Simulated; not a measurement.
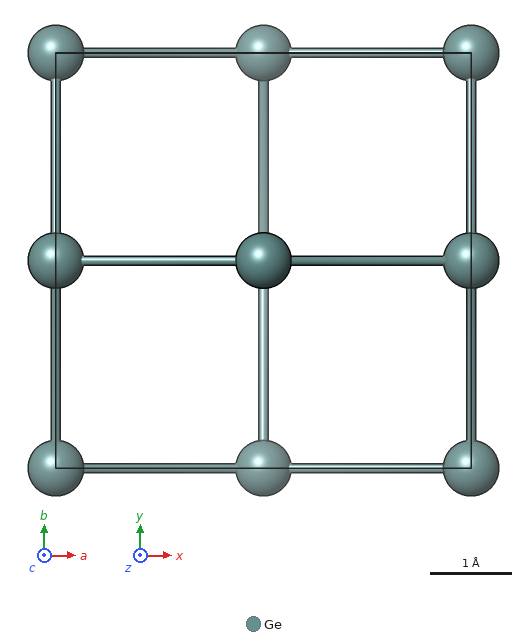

Solid Ge (I4_1/amd): the cell is strained along y alone, with the atoms kept at their fractional coordinates. x, y and z are the Cartesian axes of the input. The picture shows the reference cell. The picture is a ball-and-stick view of the conventional cell (2 times the calculation's cell), seen along the c axis. Lengths and directions refer to the drawn axes.

Computed with DFT PBEsol, scalar-relativistic, plane waves, PAW. (plane-wave cutoff 420 eV; k-point mesh 24 × 24 × 24; occupations gaussian; smearing width 0.15 eV; no spin polarisation). Energies (free energies at the smearing named) are counted from the relaxed crystal.

Input
```yaml
crystal:
  lattice:
    - [-2.5630127536, 2.5630127536, 1.3966622747]
    - [2.5630127536, -2.5630127536, 1.3966622747]
    - [2.5630127536, 2.5630127536, -1.3966622747]
  atoms:
    - { symbol: Ge, position: [0.25, 0.75, 0.5] }
    - { symbol: Ge, position: [0.5, 0.5, 0.0] }
basis:
  ecutwfc: 420
kpoints:
  mp_grid: { grid: [24, 24, 24] }
hamiltonian:
  xc: pbesol
scf:
  occupations: { method: gaussian, width: 0.15 }
output:
  forces: true
  stress: true
  eigenvalues: true
```

Launched with:
```bash
dft run input.yaml --threads 1 --pin off --max-ram 2560MiB --backend cpu --events-out ev --progress --plain --runs-dir out
```

**Predict the energy profile (the strain: −0.060, −0.030, 0.000, 0.015, 0.045, 0.060).**

| strain | energy change (meV/atom) |
| --- | --- |
| −0.060 | 42.0 |
| −0.030 | 8.9 |
| 0.000 | 0.0 |
| 0.015 | 2.6 |
| 0.045 | 18.6 |
| 0.060 | 31.1 |

Of the computed points the lowest is at the strain 0.00, 0.0 meV/atom. At the ends of the scan the energy is 42.0 meV/atom (−0.06) and 31.1 meV/atom (0.06). The distortion takes the space group from I4_1/amd to Imma. At the strain −0.06 the cell of the drawing goes b 5.126 → 4.818 Å.

Cost: 5 of the runs behind this (PBEsol single point; inputs of 2 atoms) needed 29 to 34 s of wall time each (median 32 s), on one thread of Intel Xeon 6975P-C (Granite Rapids). The hosts were shared, so the times are rough. The program was a development build.
